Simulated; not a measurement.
# MgO (P6_3mc): convergence with wavefunction cutoff

Aim: find how far wavefunction cutoff must go before the results for MgO settle, at PBE. This setting moves, with any that are tied to it; all else stays.

Everything below comes from runs of the program. Logs are shortened: lines on timing, memory, paths and dates and some standing lists are left out, and cuts for length are marked.

## Step 1: The structure

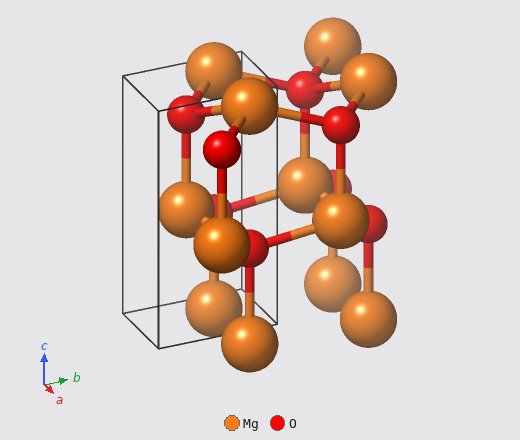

The structure, seen slightly off an axis (magnesium orange, oxygen red).

Measurements of this composition are mostly on another form, of space group No. 225.

## Step 2: With wavefunction cutoff 200 eV

input.yaml reads:

```yaml
crystal:
  lattice:
    - [3.3077869865, 0.0, 0.0]
    - [-1.6538934933, 2.8646275606, 0.0]
    - [0.0, 0.0, 4.98288167]
  atoms:
    - { symbol: Mg, position: [0.6666666667, 0.3333333333, 0.50215974] }
    - { symbol: Mg, position: [0.3333333333, 0.6666666667, 0.00215974] }
    - { symbol: O, position: [0.6666666667, 0.3333333333, 0.90244026] }
    - { symbol: O, position: [0.3333333333, 0.6666666667, 0.40244026] }
hamiltonian:
  xc: pbe
  pseudopotentials: { kind: paw }
kpoints:
  mp_grid: { grid: [8, 8, 5] }
scf:
  occupations: { method: cold, width: 0.1 }
output:
  forces: true
  stress: true
  eigenvalues: true
basis:
  ecutwfc: "200 eV"
```

Potentials or basis: built-in PAW.

Started as:

```sh
$ dft run input.yaml --threads 2 --pin off --max-ram 5632MiB --backend cpu --events-out ev --progress --plain --runs-dir out
```

Standard output:

```text
Warning: basis.ecutwfc = 200 eV is below the records' recommended 420 eV, and the density's cutoff is lower with it unless basis.ecutrho_ratio is high enough to keep the records' density cutoff: compare with a run at a higher cutoff
Warning: RAYON_NUM_THREADS=2 ignored (pool sized by the plan → 2); use --threads N
Engine: dft, x86_64-unknown-linux-gnu
Pseudopotentials: kind: paw
Pseudopotential: Mg, paw, valence charge 10, recommended cutoff 420 eV (normal), Mg.paw
Pseudopotential: O, paw, valence charge 6, recommended cutoff 420 eV (normal), O.paw
Functional definition: PBE
  parameter kappa = 0.804
  parameter beta = 0.06672455060314922
  exchange = pbe_x(kappa = kappa, mu = beta*pi^2/3)
  correlation = pbe_c(beta = beta)
Crystal: 4 atoms, lattice volume = 47.216 Å³
Basis set: ecut = 200 eV, 299 PW (Γ), exchange–correlation on 32×32×48 points (8 copies of the dense FFT grid, shifted against one another)
Bands: 20, of which v1, the nominal top of the filled ones, is band 16 counted from 1 (15 counted from 0)
Symmetry: 12 space group operations
Space group: P63mc (ITA 186), of the structure as read, at distance tolerance 3.6e-5 Å
k-points: 30 of 320 (time reversal used)
Non-local potential: Mg, projectors of the file, l = 0: 3, l = 1: 2, l = 2: 1
Non-local potential: O, projectors of the file, l = 0: 2, l = 1: 2, l = 2: 1
PAW form: soft (Blöchl's): semilocal exchange-correlation on the pseudo side does not see the compensation charge
PAW one-centre angular grid: Mg, 110 points (default); XC on 64 Gauss nodes
PAW one-centre angular grid: O, 110 points (default); XC on 64 Gauss nodes
Initial density: superposition of atomic densities (neutral atoms: chi_scale 0, normalization atom), corrected by the library's trained network
Initial wavefunctions: pseudopotential atomic-orbital guess
Functional: x = pbe(κ = 0.804, μ = 0.2195149727645171), c = pbe(β = 0.06672455060314922)
SCF iter   1: F=—  HF=-4972.938771 eV  |F-HF|=—  |Δ(HF+E_count)|=         —  Δρ=1.32e-1  dr2=3.58e0  ethr=1.77e-3  ⟨swp⟩=4.9  Hψ=2355  notcnv=0
preconditioner: auto → Resta (q_TF=auto, 2.557 Å⁻¹)  ε∞=3.4  [insulator: Δε(μ)=2.491 eV  Ē_g=13.850 eV  σ=0.100 eV  W_gap=1.00  n_scr=22 (ndim 8)  ℏωp=21.6 eV  f_vac=0.034  D(μ)=-0.00/eV (n_scr^D=0)  ε∞_Penn≈3.4]
SCF iter   2: F=—  HF=-4971.750894 eV  |F-HF|=—  |Δ(HF+E_count)|=    1.19e0  S|Δr|=    0.00e0  Δρ=3.86e-2  dr2=1.70e-1  ethr=1.77e-3  ⟨swp⟩=2.0  Hψ=1200  notcnv=0
SCF iter   3: F=—  HF=-4971.758191 eV  |F-HF|=—  |Δ(HF+E_count)|=   7.30e-3  S|Δr|=    0.00e0  Δρ=1.92e-2  dr2=4.74e-2  ethr=5.31e-4  ⟨swp⟩=2.0  Hψ=720  notcnv=0
SCF iter   4: F=—  HF=-4971.765093 eV  |F-HF|=—  |Δ(HF+E_count)|=   6.90e-3  S|Δr|=    0.00e0  Δρ=7.99e-3  dr2=8.68e-3  ethr=1.48e-4  ⟨swp⟩=1.0  Hψ=600  notcnv=0
SCF iter   5: F=—  HF=-4971.765428 eV  |F-HF|=—  |Δ(HF+E_count)|=   3.36e-4  S|Δr|=    0.00e0  Δρ=1.68e-3  dr2=3.41e-4  ethr=2.71e-5  ⟨swp⟩=2.2  Hψ=1082  notcnv=0
SCF iter   6: F=—  HF=-4971.765497 eV  |F-HF|=—  |Δ(HF+E_count)|=   6.84e-5  S|Δr|=    0.00e0  Δρ=1.98e-4  dr2=4.77e-6  ethr=1.07e-6  ⟨swp⟩=2.6  Hψ=927  notcnv=0
SCF iter   7: F=—  HF=-4971.766274 eV  |F-HF|=—  |Δ(HF+E_count)|=   7.77e-4  S|Δr|=    0.00e0  Δρ=5.15e-5  dr2=5.27e-7  ethr=1.49e-8  ⟨swp⟩=2.0  Hψ=1080  notcnv=0
SCF iter   8: F=—  HF=-4971.766274 eV  |F-HF|=—  |Δ(HF+E_count)|=   3.86e-9  S|Δr|=    0.00e0  Δρ=2.49e-5  dr2=1.22e-7  ethr=3.13e-10  ⟨swp⟩=4.2  Hψ=2140  notcnv=0
SCF iter   9: F=-4971.766274 eV  HF=-4971.766274 eV  |F-HF|=3.13e-10  |Δ(HF+E_count)|=   1.04e-8  S|Δr|=    0.00e0  Δρ=1.86e-6  dr2=1.13e-9  ethr=3.13e-10  ⟨swp⟩=3.1  Hψ=1722  notcnv=0
SCF 1 converged in 9 iterations: F = -4971.766274 eV  dr2 = 1.13e-9
SCF converged after 9 iterations
Stability not checked: this state was not tested for a lower state beside it, because cold or Methfessel-Paxton smearing, or corrected tetrahedra, fill the levels in a way that the test cannot read (fill_not_monotonic; see scf.lower_state_search)
Free energy (F): -4971.766274 eV
Harris-Foulkes:  -4971.766274 eV  (|F-HF|=3.13e-10)
Internal energy: -4971.766274 eV  (E = F + TS)
E sigma→0 (E₀):  -4971.766274 eV
Fermi energy:    6.635517 eV
Step filling:    the computed levels leave a gap of 3.3042 eV = 33.0 smearing widths at the electron count; against every level under it full and every level over it empty, smearing changes F+E_penalty+E_count by +1.20e-124 meV and its σ→0 estimate by -3.40e-120 meV
--- Per-component energies (eV) ---
  E_band       = -684.046835
  E_kinetic    = 550.414376
  E_local      = -3697.153904  (includes V_loc(G=0)·N_el)
  E_nonlocal   = 251.590941
  E_hartree    = 1310.687419
  E_xc         = -220.898431
  E_vxc        = -282.962491  (∫ρ·V_xc dr)
  E_paw        = -893.472414  (= ΣΔE_a)
  E_vpaw       = -127.349888  (= ΣTr[D̂ρ^β])
  E_aug_tail   = 0.038505  (compensation charges beyond the density's cutoff)
  E_ewald      = -2272.972765
  E_smearing   = 0.000000  (= −TS)
  E_closure    = 0.000000  (closes the sum)
  Σ components = -4971.766274   (vs F -4971.766274, Δ=0.00e0)
--- Forces (eV/Å), atoms counted from 1 ---
  atom   1  Mg     0.00000000    -0.00000000     0.05600536
  atom   2  Mg    -0.00000000     0.00000000     0.05600536
  atom   3  O     -0.00000000    -0.00000000    -0.05621595
  atom   4  O     -0.00000000     0.00000000    -0.05621595
  max |Σ_I F_I| component: 4.21e-4 eV/Å
--- Stress (GPa, compression-positive) ---
       -2.613822      -0.000000      -0.000000
        0.000000      -2.613822      -0.000000
       -0.000000      -0.000000      -3.033430
  P = ⅓ Tr σ = -2.7537 GPa (-27.537 kbar)
--- Band table (eV; the first three rows and the last of 30) ---
  k-point 0: bands = ["-67.6334", "-67.6012", "-34.2986", "-34.2844", "-34.2844", "-34.1523", "-34.1523", "-34.0538", "-12.2821", "-11.5334", "2.0862", "4.4613", "4.4613", "4.4718", "4.4718", "4.9128", "8.2170", "13.5259", "15.9232", "19.2336"]
  k-point 1: bands = ["-67.6301", "-67.6106", "-34.2903", "-34.2813", "-34.2813", "-34.2130", "-34.1773", "-34.1773", "-12.2161", "-11.6129", "2.0894", "4.4044", "4.4383", "4.4383", "4.4519", "4.4519", "8.8366", "12.8963", "16.3153", "19.2550"]
  k-point 2: bands = ["-67.6234", "-67.6040", "-34.2966", "-34.2712", "-34.2712", "-34.1894", "-34.1638", "-34.1638", "-12.0415", "-11.7867", "2.6631", "3.4173", "4.3831", "4.3831", "4.5619", "4.5619", "10.0891", "11.7167", "17.6615", "19.1809"]
  k-point 29: bands = ["-67.6175", "-67.6070", "-34.3067", "-34.2755", "-34.2526", "-34.2266", "-34.2049", "-34.1318", "-11.5560", "-11.5148", "2.2757", "2.4855", "3.1303", "3.3225", "4.4961", "4.5718", "13.3847", "13.4123", "15.1013", "15.3446"]
```

Wall time 1.3 s (2 threads of Intel Xeon at 2.50GHz (Skylake/Cascade Lake), shared host); peak memory 0.28 GiB.

What came out:

| Property | Result |
| --- | --- |
| Free energy | -4971.7663 eV |
| Pressure | -2.8 GPa |
| Largest force | 0.056 eV/Å |
| Band gap on the k mesh | 3.30 eV, direct |

## Step 3: With wavefunction cutoff 250 eV

input.yaml, as its differences from that of step 2:

```diff
@@ -22,2 +22,2 @@
 basis:
-  ecutwfc: "200 eV"
+  ecutwfc: "250 eV"
```

Potentials or basis: built-in PAW.

Started as:

```sh
$ dft run input.yaml --threads 2 --pin off --max-ram 5632MiB --backend cpu --events-out ev --progress --plain --runs-dir out
```

Run time: 1.3 s. Hardware: 2 threads of Intel Xeon at 2.50GHz (Skylake/Cascade Lake), shared host; peak memory 0.29 GiB.

Results:

```
Free energy            : -4983.8427 eV
Pressure               : 4.2 GPa
Largest force          : 0.004 eV/Å
Band gap on the k mesh : 3.31 eV, direct
```

## Step 4: With wavefunction cutoff 300 eV

input.yaml, as its differences from that of step 3:

```diff
@@ -22,2 +22,2 @@
 basis:
-  ecutwfc: "250 eV"
+  ecutwfc: "300 eV"
```

Started as:

```sh
$ dft run input.yaml --threads 2 --pin off --max-ram 5632MiB --backend cpu --events-out ev --progress --plain --runs-dir out
```

Wall time 1.7 s (2 threads of Intel Xeon at 2.50GHz (Skylake/Cascade Lake), shared host); peak memory 0.3 GiB.

What came out:

| Item | Value |
| --- | --- |
| Free energy | -4987.0641 eV |
| Pressure | 3.5 GPa |
| Largest force | 0.006 eV/Å |
| Band gap on the k mesh | 3.47 eV, direct |

## Step 5: With wavefunction cutoff 350 eV

input.yaml, as its differences from that of step 4:

```diff
@@ -22,2 +22,2 @@
 basis:
-  ecutwfc: "300 eV"
+  ecutwfc: "350 eV"
```

Started as:

```sh
$ dft run input.yaml --threads 2 --pin off --max-ram 5632MiB --backend cpu --events-out ev --progress --plain --runs-dir out
```

Run time: 2 s. Hardware: 2 threads of Intel Xeon at 2.50GHz (Skylake/Cascade Lake), shared host; peak memory 0.31 GiB.

What came out:

| Property | Result |
| --- | --- |
| Free energy | -4987.8135 eV |
| Pressure | 3.3 GPa |
| Largest force | 0.007 eV/Å |
| Band gap on the k mesh | 3.48 eV, direct |

## Step 6: With wavefunction cutoff 400 eV

input.yaml, as its differences from that of step 5:

```diff
@@ -22,2 +22,2 @@
 basis:
-  ecutwfc: "350 eV"
+  ecutwfc: "400 eV"
```

Potentials or basis: built-in PAW.

Started as:

```sh
$ dft run input.yaml --threads 2 --pin off --max-ram 5632MiB --backend cpu --events-out ev --progress --plain --runs-dir out
```

Wall time 2.3 s (2 threads of Intel Xeon at 2.50GHz (Skylake/Cascade Lake), shared host); peak memory 0.32 GiB.

Results (log left out):

| Item | Value |
| --- | --- |
| Free energy | -4987.9749 eV |
| Pressure | 3.4 GPa |
| Largest force | 0.008 eV/Å |
| Band gap on the k mesh | 3.48 eV, direct |

## Step 7: With wavefunction cutoff 450 eV

input.yaml, as its differences from that of step 6:

```diff
@@ -22,2 +22,2 @@
 basis:
-  ecutwfc: "400 eV"
+  ecutwfc: "450 eV"
```

Started as:

```sh
$ dft run input.yaml --threads 2 --pin off --max-ram 5632MiB --backend cpu --events-out ev --progress --plain --runs-dir out
```

Run time: 2.5 s. Hardware: 2 threads of Intel Xeon at 2.50GHz (Skylake/Cascade Lake), shared host; peak memory 0.33 GiB.

It converged, with:

```
Free energy            : -4987.9993 eV
Pressure               : 3.3 GPa
Largest force          : 0.008 eV/Å
Band gap on the k mesh : 3.48 eV, direct
```

## Step 8: With wavefunction cutoff 500 eV

input.yaml, as its differences from that of step 7:

```diff
@@ -22,2 +22,2 @@
 basis:
-  ecutwfc: "450 eV"
+  ecutwfc: "500 eV"
```

Started as:

```sh
$ dft run input.yaml --threads 2 --pin off --max-ram 5632MiB --backend cpu --events-out ev --progress --plain --runs-dir out
```

It took 2.8 s on 2 threads of Intel Xeon at 2.50GHz (Skylake/Cascade Lake), shared host; peak memory 0.35 GiB.

Results (log left out):

- Free energy: -4988.0011 eV
- Pressure: 3.3 GPa
- Largest force: 0.007 eV/Å
- Band gap on the k mesh: 3.48 eV, direct

## Step 9: With wavefunction cutoff 600 eV

input.yaml, as its differences from that of step 8:

```diff
@@ -22,2 +22,2 @@
 basis:
-  ecutwfc: "500 eV"
+  ecutwfc: "600 eV"
```

Potentials or basis: built-in PAW.

Started as:

```sh
$ dft run input.yaml --threads 2 --pin off --max-ram 5632MiB --backend cpu --events-out ev --progress --plain --runs-dir out
```

It took 3.3 s on 2 threads of Intel Xeon at 2.50GHz (Skylake/Cascade Lake), shared host; peak memory 0.37 GiB.

Results (log left out):

- Free energy: -4988.0024 eV
- Pressure: 3.3 GPa
- Largest force: 0.007 eV/Å
- Band gap on the k mesh: 3.48 eV, direct

## Step 10: With wavefunction cutoff 800 eV

input.yaml, as its differences from that of step 9:

```diff
@@ -22,2 +22,2 @@
 basis:
-  ecutwfc: "600 eV"
+  ecutwfc: "800 eV"
```

Started as:

```sh
$ dft run input.yaml --threads 2 --pin off --max-ram 5632MiB --backend cpu --events-out ev --progress --plain --runs-dir out
```

Run time: 4.7 s. Hardware: 2 threads of Intel Xeon at 2.50GHz (Skylake/Cascade Lake), shared host; peak memory 0.42 GiB.

The run converged. Its results:

* Free energy: -4988.0033 eV
* Pressure: 3.3 GPa
* Largest force: 0.007 eV/Å
* Band gap on the k mesh: 3.48 eV, direct

## Step 11: Result

```csv
wavefunction cutoff,"energy less the tightest run, at zero smearing (meV/atom)",pressure (GPa),largest force (eV/Å),gap on the mesh (eV),SCF cycles,CPU time (s),peak memory (GiB)
200 eV,4059.25,-2.75,0.056,3.304,9,2.2,0.28
250 eV,1040.14,4.20,0.004,3.310,6,2.2,0.29
300 eV,234.79,3.47,0.006,3.472,7,3,0.3
350 eV,47.44,3.33,0.007,3.479,6,3.5,0.31
400 eV,7.10,3.35,0.008,3.480,6,4,0.32
450 eV,1.00,3.34,0.008,3.482,6,4.5,0.33
500 eV,0.55,3.34,0.007,3.483,6,5,0.35
600 eV,0.22,3.33,0.007,3.482,6,5.8,0.37
800 eV,0.00,3.33,0.007,3.482,6,8.8,0.42
```

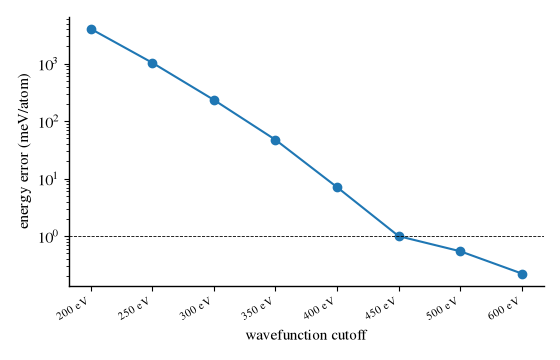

Size of the energy error against the tightest run, which is left out; errors under 0.01 meV/atom are drawn at 0.01, and the dashed line marks 1 meV/atom.

Against the tightest run, the energy stays within 1 meV/atom from 450 eV on; the pressure stays within 0.1 GPa from 350 eV on; the largest force stays within 0.005 eV/Å from 250 eV on; the gap on the mesh stays within 0.01 eV from 350 eV on. The tightest run that finished is the yardstick and may itself not be fully converged.

Caveats: odd divisions of the mesh miss points on the zone boundary, where band edges often lie, so the gap on the mesh can be too wide.
